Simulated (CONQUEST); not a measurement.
# Run report: SiC, single-point calculation

System: SiC (P6₃mc, 8 atoms in the cell).
Method: Kohn-Sham DFT of a periodic cell, PBEsol, PseudoDojo NC PBEsol, no spin polarisation (CONQUEST 1.3).

The structure derives from an entry of the Crystallography Open Database.

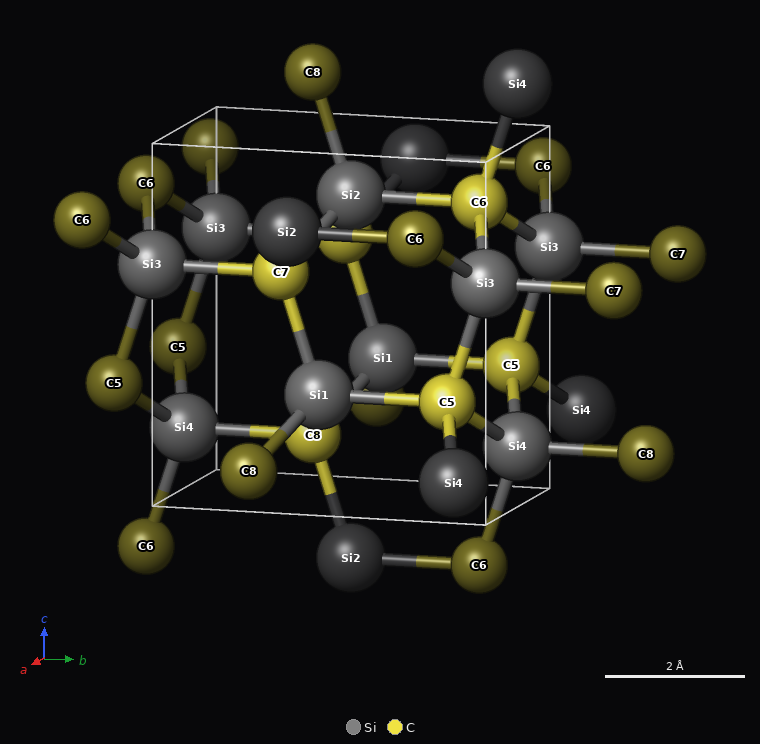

Figure 1. The structure as given in the input (ball-and-stick view of the cell of the calculation, seen slightly off an axis; neighbours outside the cell are drawn fainter; atoms are numbered from 1 in the order of the input). An atom can appear more than once, as a periodic image. Near neighbours in the periodic cell (some may lie outside the picture): Si has 4 C at 1.87 to 1.94 Å; C has 4 Si at 1.87 to 1.94 Å.

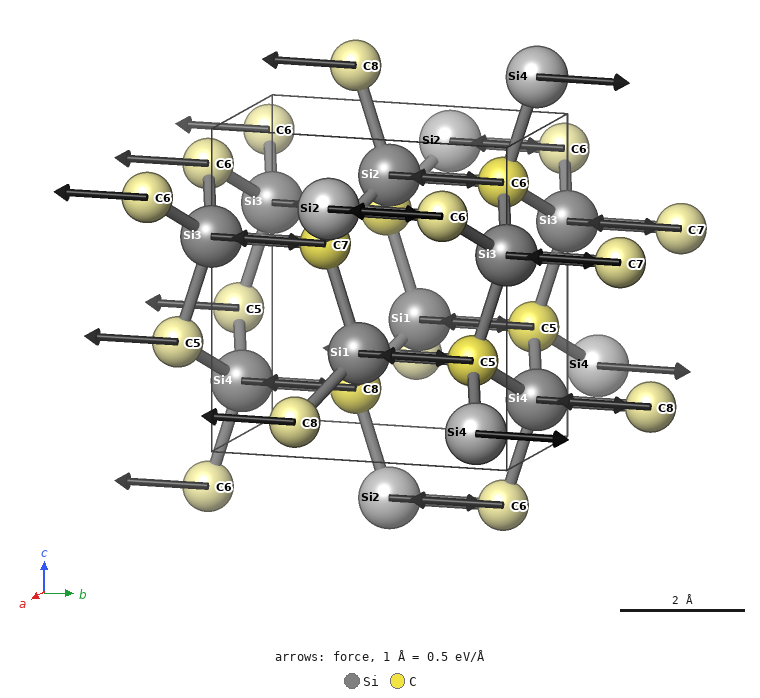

Figure 2. Forces on the atoms as black arrows (ball-and-stick view of the cell of the calculation, seen slightly off an axis; neighbours outside the cell are drawn fainter; atoms are numbered from 1 in the order of the input). The largest act on all 4 C atoms (0.80 eV/Å); all 4 Si atoms (0.80 eV/Å). The geometry is not a stationary point of this energy.

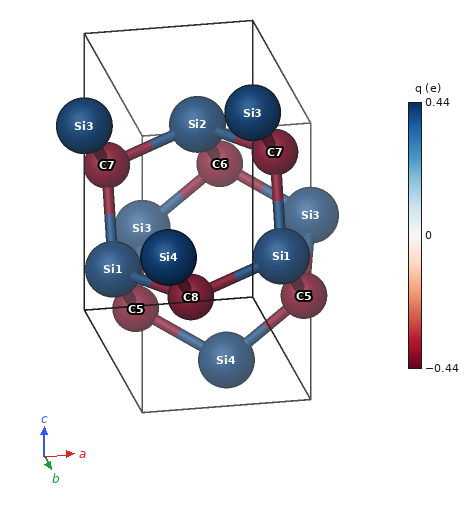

Figure 3. Mulliken charges, as the colour of each atom (ball-and-stick view of the cell of the calculation, seen at an oblique angle; atoms are numbered from 1 in the order of the input; Mulliken charges depend strongly on the basis). By element: Si +0.42 and C −0.42 e.

The input that produced these results follows, with the program's output.

**The input**
```
IO.Title SiC
IO.Coordinates coords.dat
IO.FractionalAtomicCoords T
IO.Iprint 2
IO.Iprint_init 1
General.NumberOfSpecies 2
General.PseudopotentialType hamann
AtomMove.TypeOfRun static
AtomMove.FullStress T
Grid.GridCutoff 120
DM.SolutionMethod diagon
Diag.MPMesh T
Diag.GammaCentred T
Diag.MPMeshX 9
Diag.MPMeshY 5
Diag.MPMeshZ 5
Diag.kT 0.00183747
minE.SCTolerance 1e-6
SC.MaxIters 100
IO.AtomChargeOutput T
IO.DumpChargeDensity T
IO.DumpESPot T
%block ChemicalSpeciesLabel
1 28.090 Si
2 12.010 C
%endblock
```

Run as:
```bash
OMP_NUM_THREADS=1 Conquest
```

**Log**
```
Simulation cell dimensions:     5.8128 a0 x     9.5393 a0 x    10.0681 a0

      Atomic coordinates (a0)
         Atom         X         Y         Z  Species
            1    0.0000    4.7697    3.3560        1
            2    2.9064    4.7697    8.3901        1
            3    0.0000    0.0000    6.7120        1
            4    2.9064    0.0000    1.6780        1
            5    0.0000    8.4423    3.3560        2
            6    2.9064    8.4423    8.3901        2
            7    0.0000    3.6726    6.7120        2
            8    2.9064    3.6726    1.6780        2

         Monkhorst-Pack mesh:   9 x   5 x   5 gamma-centred
        This calculation includes non-local pseudopotentials,
         with a maximum core radius of      7.03599865

    Job title: SiC
    Job to be run: static calculation

    Ground state search:
      Support functions represented with PAO basis
      1:1 PAO to SF mapping
      Non-spin-polarised electrons
      Solving for the K matrix using diagonalisation
      Using Fermi-Dirac smearing

    Integration grid size:     32 x   48 x   60

    Integration grid spacing:  0.182 a0 x 0.199 a0 x 0.168 a0

    Number of species:  2
    --------------------------------------------------------
    |   #  mass (au)  Charge (e)  SF Rad (a0)  NSF  Label  |
    --------------------------------------------------------
    |   1     28.090       4.000        7.353   13  Si     |
    |   2     12.010       4.000        6.558   13  C      |
    --------------------------------------------------------
          SCF tolerance:                 0.00000100
          SCF iterations:               100

    LibXC version:  6. 2. 2
    Using the GGA functional Perdew, Burke & Ernzerhof SOL
    Using the GGA functional Perdew, Burke & Ernzerhof SOL

           radial cut-off to be used is taken to be max PAO cut-off radius for this species:    7.035999

           greatest ang. mom. for making density from PAOs:  2

           radial cut-off to be used is taken to be max PAO cut-off radius for this species:    6.247137

           greatest ang. mom. for making density from PAOs:  2
    Minimum blocs/proc is     1440. Maximum blocs/proc is     1440
    set_atom_dens: In set_atomic_density, electrons :      32.000000000000
 matrix_size & matrix_size_padH =          104         104

    Screened ion int: energy:     -25.352981284858 Ha

    new_SC_potl: Starting.  Tolerance:  0.10000E-05

    PulayMixSC: Starting Pulay mixing, A_up =  0.500 A_dn =  0.500
    PulayMixSC: Spin non-polarised calculation.
          Harris-Foulkes Energy            :       -41.215401380425320 Ha
          (TS=0 as O(N) or entropic contribution is negligible)
          DFT Total Energy                 :       -40.645241785342307 Ha
          Total number of electrons        :        31.999999999999119
    PulayMixSC: Pulay iteration     1 residual:              0.11058E-01
          Harris-Foulkes Energy            :       -40.978310404763711 Ha
          (TS=0 as O(N) or entropic contribution is negligible)
          DFT Total Energy                 :       -40.955490845182638 Ha
          Total number of electrons        :        32.000017291789867
    PulayMixSC: Pulay iteration     2 residual:              0.34032E-02
          Harris-Foulkes Energy            :       -40.967973909721408 Ha
          (TS=0 as O(N) or entropic contribution is negligible)
          DFT Total Energy                 :       -40.967123376697984 Ha
          Total number of electrons        :        32.000023631711066
    PulayMixSC: Pulay iteration     3 residual:              0.12901E-02
          Harris-Foulkes Energy            :       -40.967209405734444 Ha
          (TS=0 as O(N) or entropic contribution is negligible)
          DFT Total Energy                 :       -40.967196949947621 Ha
          Total number of electrons        :        32.000032763579171
    PulayMixSC: Pulay iteration     4 residual:              0.62452E-04
          Harris-Foulkes Energy            :       -40.967201045510514 Ha
          (TS=0 as O(N) or entropic contribution is negligible)
          DFT Total Energy                 :       -40.967200062008629 Ha
          Total number of electrons        :        32.000032996956321
    PulayMixSC: Pulay iteration     5 residual:              0.23165E-04
          Harris-Foulkes Energy            :       -40.967200559882521 Ha
          (TS=0 as O(N) or entropic contribution is negligible)
          DFT Total Energy                 :       -40.967200547468508 Ha
          Total number of electrons        :        32.000033193858499
    PulayMixSC: Pulay iteration     6 residual:              0.22883E-05
          Harris-Foulkes Energy            :       -40.967200553571210 Ha
          (TS=0 as O(N) or entropic contribution is negligible)
          DFT Total Energy                 :       -40.967200553614646 Ha
          Total number of electrons        :        32.000033193758696
    PulayMixSC: Pulay iteration     7 residual:              0.24027E-06
    PulayMixSC: Reached SCF tolerance of  0.24027E-06 after      7 iterations
      | Number of electrons      =        32.000033
      |* band energy as 2Tr[K.H] =       -15.381239881802932 Ha
      |  screened ion-ion energy =       -25.352981284857741 Ha
      |  Ha correction           =        -1.513579455135757 Ha
      |  XC correction           =         1.280601844425062 Ha
      |* Harris-Foulkes energy   =       -40.967200553571210 Ha
      |* DFT total energy        =       -40.967200553614646 Ha
      |  estimated accuracy      =         0.000000000043435 Ha

    force: Forces on atoms (Ha/a0)
    force:  Atom   X              Y              Z
    force:     1  -0.0000000000   0.0155262151   0.0000458534
    force:     2   0.0000000000   0.0155262151   0.0000458534
    force:     3  -0.0000000000   0.0155262151  -0.0000458534
    force:     4  -0.0000000000   0.0155262151  -0.0000458534
    force:     5   0.0000000000  -0.0156406094  -0.0000338560
    force:     6   0.0000000000  -0.0156406094  -0.0000338560
    force:     7   0.0000000000  -0.0156406094   0.0000338560
    force:     8  -0.0000000000  -0.0156406094   0.0000338560

    force: Maximum force :        0.01564061(Ha/a0) on atom         7 in y direction
    force: Force Residual:        0.01558357 Ha/a0
    force: Total stress:         -4.64720506     0.00000000     0.00000000 GPa
                             0.00000000     0.14670666    -0.00000000
                             0.00000000    -0.00000000    -4.92856771
    force: Average pressure:      3.14302204 GPa

    force: Finished force
    get_E_and_F: Change in energy during last step of electronic optimisation:  0.63113E-08

    BIBLIOGRAPHY: Please consider citing the following references in the conquest.bib file

    CONQUEST:         Bowler2002pt, Miyazaki2004, Nakata2020
    Basis:            Bowler2019
    DM:               Bowler:2006xr
    Pseudopotentials: Hamann2013, Bowler2019
    XC references from LibXC:
```

**Summary**

| quantity | value |
| --- | --- |
| outcome | converged |
| space group (tolerance 0.01 Å) | P6₃mc (186) |
| electrons treated | 32 |
| free energy | −1114.7743 eV |
| gap on the k-point mesh | 2.09 eV |
| pressure | 3.14 GPa |
| largest force (length of the vector) | 0.804 eV/Å |
| hardware | 1 thread of AMD EPYC 7571, 32 GiB of memory available, shared host |
| wall time | 5.8 min |
| peak memory | 0.98 GiB |
